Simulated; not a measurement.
Run report: AlCu3, geometry relaxation (part 2 of 2)

The same run, continued: AlCu3 (P6₃/mmc, 8 atoms in the cell); DFT PBEsol, scalar-relativistic, plane waves, PAW, no spin polarisation; cutoff 420 eV, 12×12×8 k-mesh, Fermi–Dirac smearing of 0.15 eV. The structure derives from a Materials Project entry. It belongs to a series of runs on one base structure; here: volume × 1.02, shape and atoms relaxed.

Geometry of the input (Å; fractional positions):
```
5.1787  0.0000  0.0000
-2.5893  4.4849  0.0000
0.0000  0.0000  4.2038
Al 0.6667  0.3333  0.2500
Al 0.3333  0.6667  0.7500
Cu 0.3306  0.1653  0.7500
Cu 0.8347  0.1653  0.7500
Cu 0.8347  0.6694  0.7500
Cu 0.6694  0.8347  0.2500
Cu 0.1653  0.8347  0.2500
Cu 0.1653  0.3306  0.2500
```

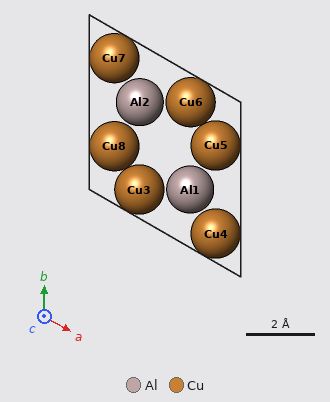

*The geometry at step 2 of the log (spheres-only view of the cell of the calculation, along the c axis; atoms are numbered from 1 in the order of the input).*

Output, continued
```
relax step   4: F+E_penalty+E_count = -40583.41303883 eV  Δ(F+E_penalty+E_count) = -3.811e-7 eV  max|allowed force component| = 1.022e-4 eV/Å  Δτ_max = 0.0000 Å  P = -2.871 GPa  Ω = 97.636 Å³  fix = [volume]  reactions: volume -2.871 GPa  stress off target by 3.30e-3 GPa on what of the cell is left free  SCF on the basis re-selected at this cell (its energy is not comparable with the rows above)  (8 SCF iters)
basis re-selected at this cell: Δ(F+E_penalty+E_count) = -3.811e-7 eV, ΔP = -0.000 GPa vs the last step (what re-selecting the basis moved, of the pressure what is left beyond the Pulay correction that the steps carried, after the strain that the cell walked since its last selection, with what the two solves' SCF thresholds leave and, on support functions, any second-order correction that the steps lacked; it is no measure of the basis error at this ecutwfc). This SCF's stress stands 3.30e-3 GPa from its target on what of the cell is left free (relax.cell.stress_tol is 1.00e-2 GPa) and its largest allowed force component is 1.02e-4 eV/Å (relax.f_tol is 1.00e-3 eV/Å): within both
SCF converged after 8 iterations
Free energy (F): -40583.413039 eV
Harris-Foulkes:  -40583.413039 eV  (|F-HF|=7.28e-12)
Internal energy: -40583.227192 eV  (E = F + TS)
E sigma→0 (E₀):  -40583.320116 eV
Entropy (-TS):   -0.185846 eV (-23.231 meV/atom)
Fermi energy:    15.040627 eV
--- Per-component energies (eV) ---
  E_band       = -2342.735418
  E_kinetic    = 1850.544300
  E_local      = -28142.824258  (includes V_loc(G=0)·N_el)
  E_nonlocal   = 2360.018077
  E_hartree    = 12517.723742
  E_xc         = -617.028220
  E_vxc        = -756.056744  (∫ρ·V_xc dr)
  E_paw        = -10659.743162  (= ΣΔE_a)
  E_vpaw       = -2689.865763  (= ΣTr[D̂ρ^β])
  E_aug_tail   = 0.001486  (compensation charges beyond the density's cutoff)
  E_ewald      = -17893.194649
  E_core_change = 1.275491  (= ΣΔE_core)
  E_smearing   = -0.185846  (= −TS)
  E_closure    = -0.000000  (closes the sum)
  Σ components = -40583.413039   (vs F -40583.413039, Δ=0.00e0)
--- Forces (eV/Å), atoms counted from 1 ---
  atom   1  Al    -0.00000000    -0.00000000    -0.00000000
  atom   2  Al    -0.00000000     0.00000000     0.00000000
  atom   3  Cu    -0.00008848    -0.00005108    -0.00000000
  atom   4  Cu     0.00008848    -0.00005108     0.00000000
  atom   5  Cu     0.00000000     0.00010216     0.00000000
  atom   6  Cu     0.00008848     0.00005108     0.00000000
  atom   7  Cu    -0.00008848     0.00005108    -0.00000000
  atom   8  Cu     0.00000000    -0.00010216    -0.00000000
  max |Σ_I F_I| component: 8.10e-18 eV/Å
--- Stress (GPa, compression-positive) ---
       -2.872480      -0.000000      -0.000000
        0.000000      -2.872480       0.000000
       -0.000000       0.000000      -2.867535
  P = ⅓ Tr σ = -2.8708 GPa (-28.708 kbar)
--- Band table (eV; the first three rows and the last of 95) ---
  k-point 0: bands = ["-97.7601", "-97.7523", "-97.7523", "-97.7516", "-97.7480", "-97.7480", "-55.3173", "-55.3173", "-55.3144", "-55.3079", "-55.3079", "-55.2981", "-55.2909", "-55.2909", "-55.2784", "-55.2745", "-55.2640", "-55.2576", "-55.2576", "-55.2467", "-55.2135", "-55.2135", "-55.2099", "-55.2099", "4.4316", "8.8265", "9.9384", "9.9384", "10.0493", "10.1365", "10.1737", "10.4459", "10.4459", "10.7915", "10.7915", "10.8130", "10.8130", "11.4141", "11.4250", "11.4270", "11.5431", "11.5431", "11.6883", "11.6883", "12.1067", "12.1067", "12.1927", "12.1927", "12.3692", "12.3692", "12.3953", "12.3953", "12.5523", "12.8490", "12.8879", "12.9455", "13.2569", "13.7489", "13.7489", "14.2670", "14.9758", "14.9758", "16.6109", "19.7580", "20.6531", "20.6531", "20.8018", "20.8018", "21.7906", "22.1690", "22.1690", "22.8950", "23.4738"]
  k-point 1: bands = ["-97.7598", "-97.7521", "-97.7521", "-97.7520", "-97.7482", "-97.7482", "-55.3191", "-55.3191", "-55.3124", "-55.3095", "-55.3095", "-55.2972", "-55.2874", "-55.2874", "-55.2787", "-55.2754", "-55.2640", "-55.2576", "-55.2576", "-55.2484", "-55.2134", "-55.2134", "-55.2101", "-55.2101", "4.5679", "8.7440", "9.9001", "9.9744", "9.9744", "10.0980", "10.2487", "10.4476", "10.4476", "10.7454", "10.7454", "10.8410", "10.8410", "11.1218", "11.4736", "11.6889", "11.6889", "11.7412", "11.7412", "11.7810", "12.0583", "12.0919", "12.0919", "12.1397", "12.1397", "12.3942", "12.3942", "12.4280", "12.4280", "12.8015", "12.8722", "12.9425", "13.2975", "13.6731", "13.6731", "14.3189", "14.9284", "14.9284", "17.5011", "19.1751", "19.6626", "19.6626", "19.9488", "19.9488", "20.8631", "23.3133", "23.3133", "23.7450", "24.5971"]
  k-point 2: bands = ["-97.7589", "-97.7529", "-97.7516", "-97.7516", "-97.7486", "-97.7486", "-55.3219", "-55.3219", "-55.3136", "-55.3136", "-55.3068", "-55.2947", "-55.2801", "-55.2799", "-55.2799", "-55.2780", "-55.2639", "-55.2581", "-55.2581", "-55.2528", "-55.2130", "-55.2130", "-55.2105", "-55.2105", "4.9721", "8.3593", "9.5513", "9.8982", "10.0553", "10.0553", "10.3966", "10.3966", "10.5369", "10.7345", "10.7345", "10.9658", "10.9658", "10.9789", "11.4849", "11.6089", "11.7301", "11.7301", "11.9858", "12.0320", "12.0320", "12.0516", "12.0516", "12.1447", "12.1447", "12.3989", "12.3989", "12.5884", "12.5884", "12.6232", "12.8772", "12.9338", "13.4407", "13.4407", "13.4927", "14.3510", "14.7533", "14.7533", "18.2717", "18.4775", "18.4775", "18.7522", "18.7522", "19.2296", "19.7566", "24.8497", "24.8497", "25.4534", "26.5618"]
  k-point 94: bands = ["-97.7533", "-97.7533", "-97.7526", "-97.7526", "-97.7501", "-97.7501", "-55.3196", "-55.3196", "-55.3121", "-55.3121", "-55.2980", "-55.2980", "-55.2824", "-55.2824", "-55.2677", "-55.2677", "-55.2631", "-55.2631", "-55.2398", "-55.2398", "-55.2385", "-55.2385", "-55.2141", "-55.2141", "8.1839", "8.1839", "8.5920", "8.5920", "9.2085", "9.2085", "10.5912", "10.5912", "10.8955", "10.8955", "10.9900", "10.9900", "11.0126", "11.0126", "11.1386", "11.1386", "11.4515", "11.4515", "11.7022", "11.7022", "11.7356", "11.7356", "12.0435", "12.0435", "12.0926", "12.0926", "12.4135", "12.4135", "12.4968", "12.4968", "12.6807", "12.6807", "12.7681", "12.7681", "13.0020", "13.0020", "16.8837", "16.8837", "18.2249", "18.2249", "19.4265", "19.4265", "23.7060", "23.7060", "24.0791", "24.0791", "24.7074", "24.7074", "25.0093"]
--- Relaxed structure (3 steps of the walk, 3 accepted, 1 SCFs on fresh bases) ---
  F+E_penalty+E_count = -40583.41303883 eV   max|allowed force component| = 1.022e-4 eV/Å   (the final SCF, on the basis selected at the relaxed cell)
  cell:  # Å, volume = 97.6356 Å³
    - [5.179503638521117, 1.588391165515362e-33, 1.5974161153194267e-33]
    - [-2.5897518192605586, 4.48558172995322, -1.333641204227411e-20]
    - [1.2967037782812163e-33, -1.2500606605922942e-20, 4.202439402625905]
  atoms:
    - { symbol: Al, position: [0.6666666666666667, 0.33333333333333326, 0.24999999999999997] }
    - { symbol: Al, position: [0.33333333333333326, 0.6666666666666666, 0.7499999999999999] }
    - { symbol: Cu, position: [0.33043513270382335, 0.16521756635191162, 0.7499999999999999] }
    - { symbol: Cu, position: [0.8347824336480884, 0.16521756635191162, 0.7499999999999999] }
    - { symbol: Cu, position: [0.8347824336480885, 0.6695648672961766, 0.7499999999999999] }
    - { symbol: Cu, position: [0.6695648672961765, 0.8347824336480881, 0.24999999999999997] }
    - { symbol: Cu, position: [0.16521756635191148, 0.8347824336480881, 0.24999999999999997] }
    - { symbol: Cu, position: [0.16521756635191162, 0.33043513270382324, 0.24999999999999997] }
```

Trajectory as extended XYZ (Å, eV, eV/Å), 4 frames, from step=1 to step=4
```
8
Lattice="5.1787 0.0000 0.0000 -2.5893 4.4849 0.0000 0.0000 0.0000 4.2038" Properties=species:S:1:pos:R:3:forces:R:3 step=1 energy=-40583.41302 pressure_GPa=-2.87
Al    2.5893    1.4950    1.0509    0.0000   0.0000   0.0000
Al    0.0000    2.9899    3.1528    0.0000   0.0000   0.0000
Cu    1.2839    0.7413    3.1528   -0.0056  -0.0032   0.0000
Cu    3.8948    0.7413    3.1528    0.0056  -0.0032   0.0000
Cu    2.5893    3.0023    3.1528    0.0000   0.0065   0.0000
Cu    1.3054    3.7436    1.0509    0.0056   0.0032   0.0000
Cu   -1.3054    3.7436    1.0509   -0.0056   0.0032   0.0000
Cu    0.0000    1.4825    1.0509    0.0000  -0.0065   0.0000
8
Lattice="5.1790 0.0000 0.0000 -2.5895 4.4852 0.0000 0.0000 0.0000 4.2032" Properties=species:S:1:pos:R:3:forces:R:3 step=2 energy=-40583.41303 pressure_GPa=-2.87
Al    2.5895    1.4951    1.0508    0.0000   0.0000   0.0000
Al    0.0000    2.9901    3.1524    0.0000   0.0000   0.0000
Cu    1.2838    0.7412    3.1524   -0.0035  -0.0020   0.0000
Cu    3.8952    0.7412    3.1524    0.0035  -0.0020   0.0000
Cu    2.5895    3.0027    3.1524    0.0000   0.0041   0.0000
Cu    1.3057    3.7439    1.0508    0.0035   0.0020   0.0000
Cu   -1.3057    3.7439    1.0508   -0.0035   0.0020   0.0000
Cu    0.0000    1.4824    1.0508    0.0000  -0.0041   0.0000
8
Lattice="5.1795 0.0000 0.0000 -2.5898 4.4856 0.0000 0.0000 0.0000 4.2024" Properties=species:S:1:pos:R:3:forces:R:3 step=3 energy=-40583.41304 pressure_GPa=-2.87
Al    2.5898    1.4952    1.0506    0.0000   0.0000   0.0000
Al    0.0000    2.9904    3.1518    0.0000   0.0000   0.0000
Cu    1.2836    0.7411    3.1518   -0.0001  -0.0001   0.0000
Cu    3.8959    0.7411    3.1518    0.0001  -0.0001   0.0000
Cu    2.5898    3.0034    3.1518    0.0000   0.0001   0.0000
Cu    1.3061    3.7445    1.0506    0.0001   0.0001   0.0000
Cu   -1.3061    3.7445    1.0506   -0.0001   0.0001   0.0000
Cu    0.0000    1.4822    1.0506    0.0000  -0.0001   0.0000
8
Lattice="5.1795 0.0000 0.0000 -2.5898 4.4856 0.0000 0.0000 0.0000 4.2024" Properties=species:S:1:pos:R:3:forces:R:3 step=4 energy=-40583.41304 pressure_GPa=-2.87
Al    2.5898    1.4952    1.0506    0.0000   0.0000   0.0000
Al    0.0000    2.9904    3.1518    0.0000   0.0000   0.0000
Cu    1.2836    0.7411    3.1518   -0.0001  -0.0001   0.0000
Cu    3.8959    0.7411    3.1518    0.0001  -0.0001   0.0000
Cu    2.5898    3.0034    3.1518    0.0000   0.0001   0.0000
Cu    1.3061    3.7445    1.0506    0.0001   0.0001   0.0000
Cu   -1.3061    3.7445    1.0506   -0.0001   0.0001   0.0000
Cu    0.0000    1.4822    1.0506    0.0000  -0.0001   0.0000
```

Results in brief

```json
{"quantity": "outcome", "value": "converged"}
{"quantity": "space group (tolerance 0.01 Å)", "value": "P6₃/mmc (194)"}
{"quantity": "electrons treated", "value": "120"}
{"quantity": "free energy", "value": "−40583.4130 eV"}
{"quantity": "Fermi energy", "value": "15.041 eV"}
{"quantity": "gap on the k-point mesh", "value": "none (metallic)"}
{"quantity": "pressure", "value": "−2.87 GPa"}
{"quantity": "final volume", "value": "97.64 Å³"}
{"quantity": "largest force (length of the vector) at the end", "value": "under 0.001 eV/Å"}
{"quantity": "final cell", "value": "a = 5.180 Å, b = 5.180 Å, c = 4.202 Å, α = 90.00°, β = 90.00°, γ = 120.00°"}
{"quantity": "hardware", "value": "2 threads of Intel Xeon (Granite Rapids), 32 GiB of memory available, shared host"}
{"quantity": "wall time", "value": "55 s (CPU time 1.8 min)"}
{"quantity": "peak memory", "value": "0.81 GiB"}
```

Notes

Results are sensitive to the k-point mesh.
